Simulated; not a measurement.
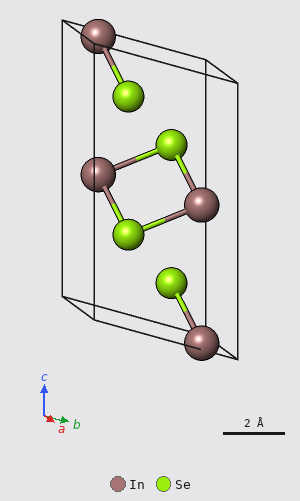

Starting frame of a dynamics run of an 8-atom cell of InSe (built on the database structure type). Style: ball-and-stick. Shown: the reduced simulation cell, from a free direction. Bonds to atoms that aren't drawn are left out. Lengths and directions refer to the drawn axes.

Level of theory: DFT, PBE, plane waves, PAW.

Input
```yaml
crystal:
  lattice:
    - [5.8791298182, -2.0549041834, 0.0681376776]
    - [5.8791298182, 2.0549041834, 0.0681376776]
    - [-3.3666467102, 0.0, 8.771778203]
  atoms:
    - { symbol: In, position: [0.1131987515, 0.1131987515, 0.4825655223] }
    - { symbol: In, position: [0.8868012485, 0.8868012485, 0.0174344777] }
    - { symbol: Se, position: [0.3425800518, 0.3425800518, 0.1754719075] }
    - { symbol: Se, position: [0.6574199482, 0.6574199482, 0.3245280925] }
    - { symbol: In, position: [0.1131987515, 0.1131987515, 0.9825655223] }
    - { symbol: In, position: [0.8868012485, 0.8868012485, 0.5174344777] }
    - { symbol: Se, position: [0.3425800518, 0.3425800518, 0.6754719075] }
    - { symbol: Se, position: [0.6574199482, 0.6574199482, 0.8245280925] }
kpoints:
  mp_grid: { grid: [4, 4, 2] }
hamiltonian:
  xc: pbe
scf:
  occupations: { method: fermi_dirac, width: 0.086 }
md:
  ensemble: nvt_nose_hoover
  temperature: 1000
  timestep: 1.0
  n_steps: 30
  initial_velocities: maxwell_boltzmann
  seed: 1459
```

Run as
```bash
dft run input.yaml --threads 4 --pin off --max-ram 4608MiB --backend cpu --events-out ev --progress --plain --runs-dir out
```

What does the trajectory do?

The mean temperature in the second half is 717 K (standard deviation 95 K). The potential energy is still drifting at the end, so the run hasn't reached equilibrium. The potential energy in the second half lies on average 32.3 meV per atom above the first frame. Root-mean-square distances from the starting positions over the second half, with the common drift of all atoms taken out: Se 0.12 Å, In 0.09 Å. The run lasts only 30 fs, too short to tell vibration from diffusion.

Along the run (each row but the first and the last is the mean over the interval that it begins):

```json
{"time (fs)": "0.0", "potential energy (meV/atom)": "0.0", "T (K)": "1000"}
{"time (fs)": "3.0", "potential energy (meV/atom)": "0.6", "T (K)": "995"}
{"time (fs)": "6.0", "potential energy (meV/atom)": "2.9", "T (K)": "975"}
{"time (fs)": "9.0", "potential energy (meV/atom)": "6.5", "T (K)": "942"}
{"time (fs)": "12.0", "potential energy (meV/atom)": "11.4", "T (K)": "900"}
{"time (fs)": "15.0", "potential energy (meV/atom)": "17.2", "T (K)": "848"}
{"time (fs)": "18.0", "potential energy (meV/atom)": "23.8", "T (K)": "791"}
{"time (fs)": "21.0", "potential energy (meV/atom)": "30.9", "T (K)": "729"}
{"time (fs)": "24.0", "potential energy (meV/atom)": "38.2", "T (K)": "666"}
{"time (fs)": "27.0", "potential energy (meV/atom)": "45.4", "T (K)": "603"}
{"time (fs)": "30.0", "potential energy (meV/atom)": "50.1", "T (K)": "562"}
```

The paths of the atoms, magnified 3 times:

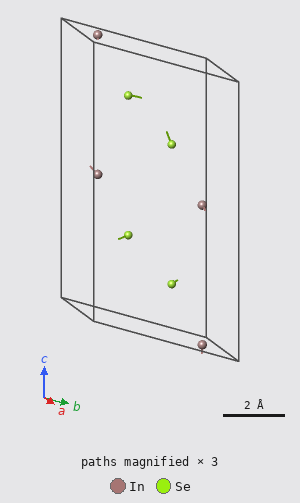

The run took 3.3 min on 4 threads of Arm Neoverse N1, with other jobs on the host, peak memory 0.86 GiB.
